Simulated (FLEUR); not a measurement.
System: TlBr (space group Pm-3m).

How it was computed, with FLEUR MaX-R8.1 (later development tree): all-electron LAPW DFT, no spin polarisation; energies at scaled volumes of the given cell, shape and fractions fixed, counted from the fit's minimum, third-order Birch-Murnaghan fit. All runs: no spin polarisation.

k mesh 7×7×7; occupations Fermi–Dirac; smearing width 0.05 eV; potentials all electron.

Predict the energy against volume, with one curve for each functional. The cases: PBEsol; PBE.

The fitted equilibrium volumes, smallest first, are PBEsol 29.994, PBE 33.283 Å³/atom. The fitted bulk moduli, smallest first, are PBE 19.9, PBEsol 26.7 GPa.

PBEsol:
```json
{"volume (Å³/atom)": "29.63", "energy (meV/atom)": "0.38"}
{"volume (Å³/atom)": "30.26", "energy (meV/atom)": "0.19"}
{"volume (Å³/atom)": "31.52", "energy (meV/atom)": "5.88"}
{"volume (Å³/atom)": "32.78", "energy (meV/atom)": "18.08"}
{"volume (Å³/atom)": "33.41", "energy (meV/atom)": "26.15"}
```

PBE:
```json
{"volume (Å³/atom)": "29.63", "energy (meV/atom)": "31.32"}
{"volume (Å³/atom)": "30.26", "energy (meV/atom)": "20.57"}
{"volume (Å³/atom)": "30.89", "energy (meV/atom)": "12.36"}
{"volume (Å³/atom)": "31.52", "energy (meV/atom)": "6.44"}
{"volume (Å³/atom)": "32.15", "energy (meV/atom)": "2.55"}
{"volume (Å³/atom)": "32.78", "energy (meV/atom)": "0.48"}
{"volume (Å³/atom)": "33.41", "energy (meV/atom)": "0.03"}
```

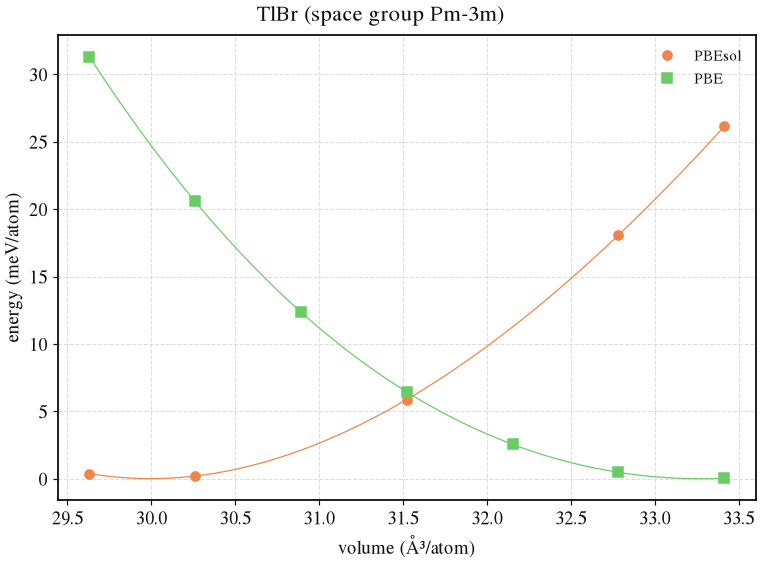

Keep in mind: the fit and the printed pressures don't fully agree, or the minimum lies near the end of the range (PBE); spin-orbit coupling left out, heavy elements.
